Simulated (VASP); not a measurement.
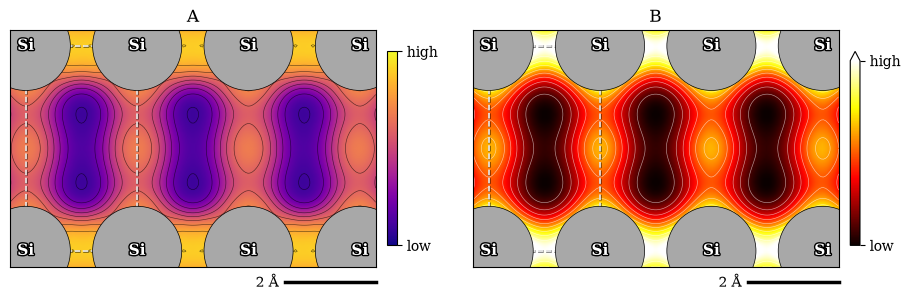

Si: 2 fields on the (110) plane of the conventional cell, with unlabelled colour scales. Grey discs cover the atomic cores.

Space group P6/mmm; a cell that goes back to a database of computed crystals (as listed there, or changed since), not necessarily the ambient phase; computed pressure about 3 GPa in this cell.

Computed with Kohn-Sham DFT of a periodic cell, PBE, VASP PAW PBE potentials, recommended (VASP).

> The panels show electron localisation function and valence pseudo-density in some order. Assign them.

Panel A: electron localisation function. Panel B: valence pseudo-density. From the grid: Si–Si (2.47 Å): ρ is about 0.46 e/Å³ halfway; the ELF peaks at about 0.90 between the atoms, as expected for a shared electron pair.

Time and hardware: the PBE single point behind this needed 7 s on one MPI rank of Intel Xeon Platinum 8488C (Sapphire Rapids). The command was `mpirun -np 1 vasp_std > vasp.out`. The host was shared, so the time is rough.
